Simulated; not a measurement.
# Cd$_{16}$Te$_{15}$S (cell with a defect): what the fields show

Input file:

```
crystal:
  lattice:
    - [-6.4910890995, 6.4910890995, -6.4910890995]
    - [6.4910890995, -6.4910890995, -6.4910890995]
    - [-6.4910890995, -6.4910890995, 6.4910890995]
  atoms:
    - { symbol: Cd, position: [0.0, 0.25, 0.75] }
    - { symbol: Cd, position: [0.75, 0.25, 1.0] }
    - { symbol: Cd, position: [0.5, 0.25, 0.25] }
    - { symbol: Cd, position: [0.25, 0.0, 0.75] }
    - { symbol: Cd, position: [0.25, 0.25, 0.5] }
    - { symbol: Cd, position: [1.0, 1.0, 1.0] }
    - { symbol: Cd, position: [0.75, 0.0, 0.25] }
    - { symbol: Cd, position: [0.5, 0.75, 0.75] }
    - { symbol: Cd, position: [0.5, 0.0, 0.5] }
    - { symbol: Cd, position: [0.25, 0.75, 1.0] }
    - { symbol: Cd, position: [0.0, 0.75, 0.25] }
    - { symbol: Cd, position: [0.75, 0.5, 0.75] }
    - { symbol: Cd, position: [0.75, 0.75, 0.5] }
    - { symbol: Cd, position: [0.5, 0.5, 1.0] }
    - { symbol: Cd, position: [0.25, 0.5, 0.25] }
    - { symbol: Cd, position: [0.0, 0.5, 0.5] }
    - { symbol: S, position: [0.0, 0.5, 0.75] }
    - { symbol: Te, position: [0.75, 0.5, 0.0] }
    - { symbol: Te, position: [0.5, 0.5, 0.25] }
    - { symbol: Te, position: [0.25, 0.25, 0.75] }
    - { symbol: Te, position: [0.25, 0.5, 0.5] }
    - { symbol: Te, position: [0.0, 0.25, 0.0] }
    - { symbol: Te, position: [0.75, 0.25, 0.25] }
    - { symbol: Te, position: [0.5, 0.0, 0.75] }
    - { symbol: Te, position: [0.5, 0.25, 0.5] }
    - { symbol: Te, position: [0.25, 0.0, 0.0] }
    - { symbol: Te, position: [0.0, 0.0, 0.25] }
    - { symbol: Te, position: [0.75, 0.75, 0.75] }
    - { symbol: Te, position: [0.75, 0.0, 0.5] }
    - { symbol: Te, position: [0.5, 0.75, 0.0] }
    - { symbol: Te, position: [0.25, 0.75, 0.25] }
    - { symbol: Te, position: [0.0, 0.75, 0.5] }
  host:
    lattice:
      - [0.0, 3.2455445498, 3.2455445498]
      - [3.2455445498, 0.0, 3.2455445498]
      - [3.2455445498, 3.2455445498, 0.0]
    atoms:
      - { symbol: Cd, position: [0.0, 0.0, 0.0] }
      - { symbol: Te, position: [0.25, 0.25, 0.25] }
basis:
  ecutwfc: 420
  xc_grid: 2
kpoints:
  mp_grid: { grid: [2, 2, 2], shift: [0.5, 0.5, 0.5] }
hamiltonian:
  xc: pbesol
scf:
  occupations: { method: gaussian, width: 0.02 }
output:
  forces: true
  stress: false
  eigenvalues: true
  charged_corrections: { defect_position: [0.0, 0.5, 0.75] }
  write_density: true
  write_potential: true
  elf: true
  volumetric_format: npy
relax:
  adjacent_minimum: "off"
  f_tol: 0.03
  max_steps: 40
```

Run with:

```sh
dft run input.yaml --threads 8 --pin off --max-ram 16384MiB --backend cpu --events-out ev --progress --plain --runs-dir out
```

The fields are those of the run's last geometry, not of the input's.

Computed with DFT PBEsol, scalar-relativistic, plane waves, PAW.

In a PAW calculation such maps are meaningful between the atoms, not at the nuclei.

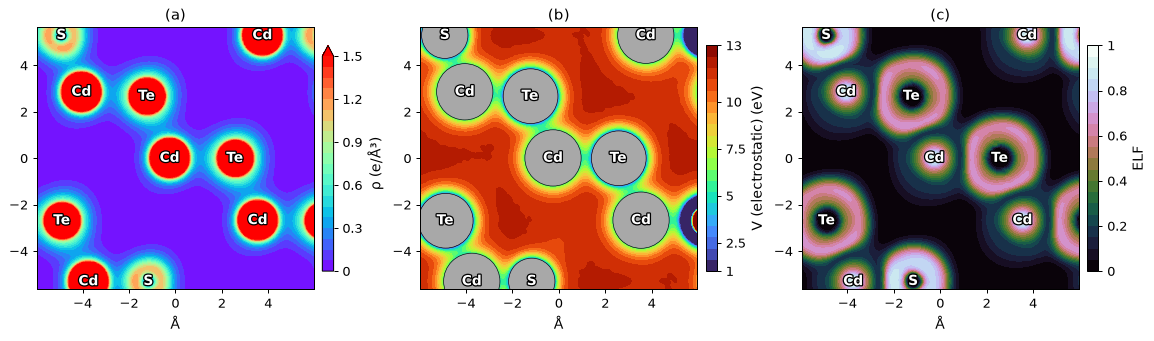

Figure 1. (a) valence charge density (pseudo); (b) electrostatic potential energy of an electron; (c) electron localisation function on the (100) plane of the calculation cell. Grey discs cover the atomic cores in the potential map.

> What do the fields say about this system?

- Atoms in the plane: Cd, S and Te.
- Cd–S (2.58 Å): ρ at the midpoint is about 0.38 e/Å³; the ELF peaks at about 0.90 in the valence shell of S, 0.8 Å from its nucleus, and drops to about 0.15 between the two atoms.
- Cd–Te (2.84 Å): ρ is about 0.33 e/Å³ halfway; the ELF is about 0.50 at the midpoint.
- Between the atoms the lowest density in this plane is 0.006 e/Å³.
- The features right at Cd lie inside the PAW spheres, where the map follows smoothed inner orbitals and isn't to be read closely.
- Outside the cores the potential energy rises away from the atoms and is highest about 2.8 Å from the nearest atoms; its zero is arbitrary.

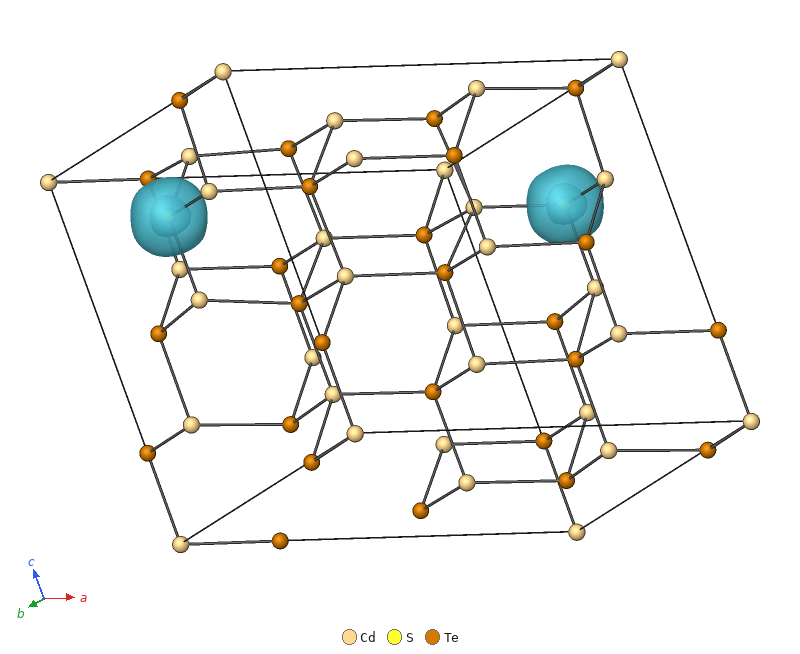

Figure 2. Isosurface of the ELF at 0.75 (cyan), seen at an oblique angle. Core shells and regions of very low density are left out. Sticks mark near contacts.

> What do the ELF domains correspond to?

At this value the surface marks out one region wrapped around S (its valence shell), counted in one cell of 32 atoms. Any copies at cell faces, edges or corners count once.


 Cd–Te (2.82 Å): the ELF peaks at about 0.65 in the valence shell of Te, 1.2 Å from its nucleus, and is about 0.50 at the midpoint.

> Metal or insulator at this level of theory?

It is gapped, with a Kohn–Sham gap of 2.0 eV at the computed k-points, an upper bound to the gap of this method.

Cost: the PBEsol relaxation behind this (32 atoms in its input) needed 74 s of wall time on 8 threads of Arm Neoverse V2, with a peak memory of 3.5 GiB. The machine was shared, so the time is rough. The program was a development build.
